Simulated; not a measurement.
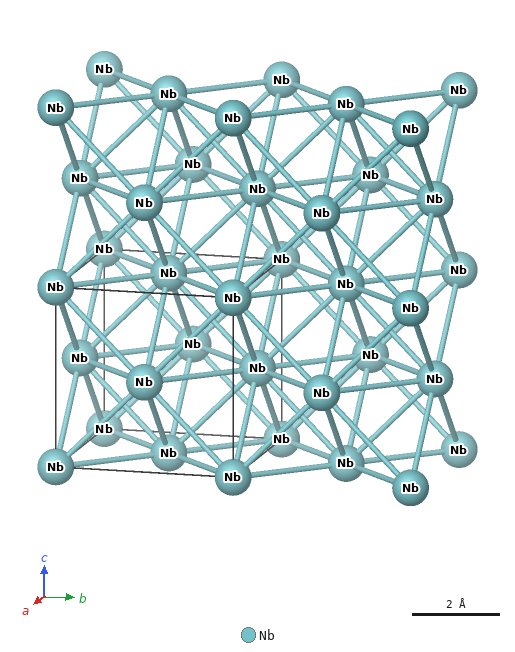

This is a symmetric starting cell of Nb. Style: ball-and-stick. Shown: the conventional cell (4 times the calculation's cell), repeated 1 × 2 × 2 with one cell outlined, slightly off an axis. Lengths and directions refer to the drawn axes.

The calculation used an electronic-structure code, DFT PBEsol, scalar-relativistic, plane waves, PAW. Set-up: plane-wave cutoff 420 eV; k-point mesh 15 × 15 × 16; occupations gaussian; smearing width 0.1 eV; no spin polarisation.

Now this is done to it. The cell is strained by +15.5 % along [1 1 −1] and −2.5 % across it (volume +9.7 %), the atoms keeping their fractional coordinates. No relaxation follows. The starting cell wasn't computed here and needn't be at equilibrium, so the pressure needn't be due to the change alone.

Input
```yaml
crystal:
  lattice:
    - [0.0, 2.061702, 2.061702]
    - [2.061702, 0.0, 2.061702]
    - [2.315502, 2.315502, -0.2538]
  atoms:
    - { symbol: Nb, position: [0.0, 0.0, 0.0] }
basis:
  ecutwfc: 420
kpoints:
  mp_grid: { grid: [15, 15, 16] }
hamiltonian:
  xc: pbesol
scf:
  occupations: { method: gaussian, width: 0.1 }
output:
  forces: true
  stress: true
  eigenvalues: true
  populations: true
```

### What does the calculation give for the changed structure?

The pressure is −17.9 GPa (not all of it need come from the change, since the unchanged cell can be under pressure at this level too). The principal stresses (compression positive) are −16.4 GPa along [1 1 2], −16.7 GPa along [1 −1 0], −20.4 GPa along [1 1 −1]. All forces vanish by symmetry. Near-neighbour distances before and after: Nb–Nb 2.991 → 2.916 to 3.284 Å. The space group (tolerance 0.01 Å) goes from Fm-3m (No. 225) to R-3m (No. 166).

The changed structure in the same view:

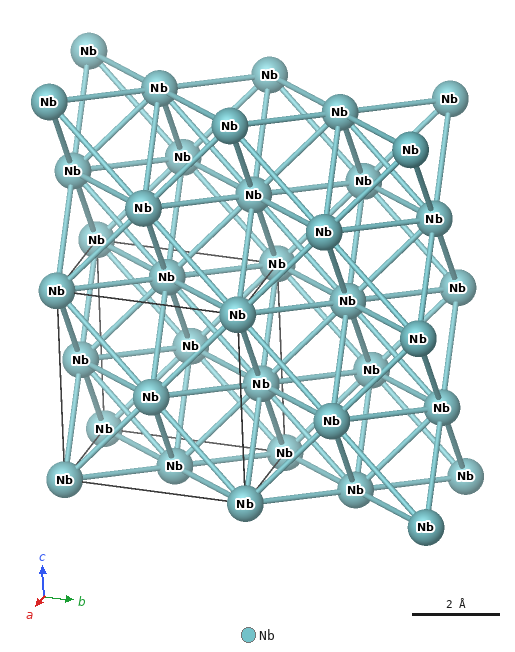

The PBEsol single point behind this took 15 s on one thread (processor not recorded). The program was a development build.
